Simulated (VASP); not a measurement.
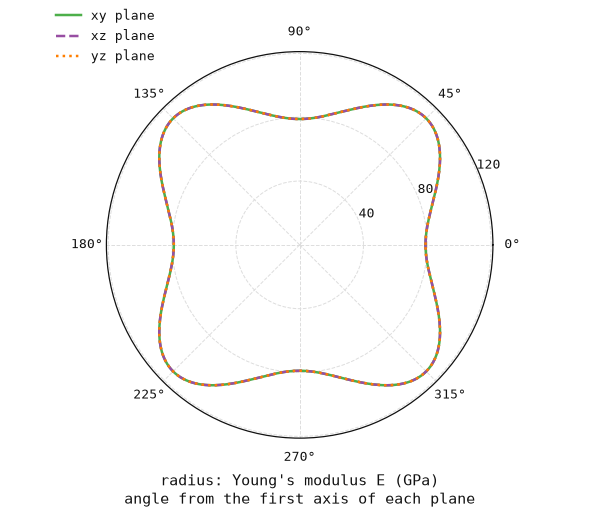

The plot gives the computed Young's modulus as a function of direction in the xy, xz and yz planes.

How it was computed, with VASP 6.6.1: plane-wave DFT, no spin polarisation; elastic constants in Voigt order on the axes of the given cell. Level: PBEsol.

Question: For which of these solids was it computed?
A. GaAs, F-43m (No. 216), 22.7 Å³/atom
B. ZnS, F-43m (No. 216), 19.3 Å³/atom
C. AlN, P6_3mc (No. 186), 10.5 Å³/atom

Answer: A, GaAs: E along x, y, z: 78.9, 78.9, 78.9 GPa. The others give: ZnS, E along x, y, z: 58.1, 58.1, 58.1 GPa; AlN, E along x, y, z: 316, 316, 310 GPa.

Run times: 3 timed runs behind this (PBEsol elastic-constant) took 7.7 to 42 min of wall time each, on one MPI rank of AMD EPYC 7571 or Intel Xeon 6975P-C (Granite Rapids). Shared hosts.
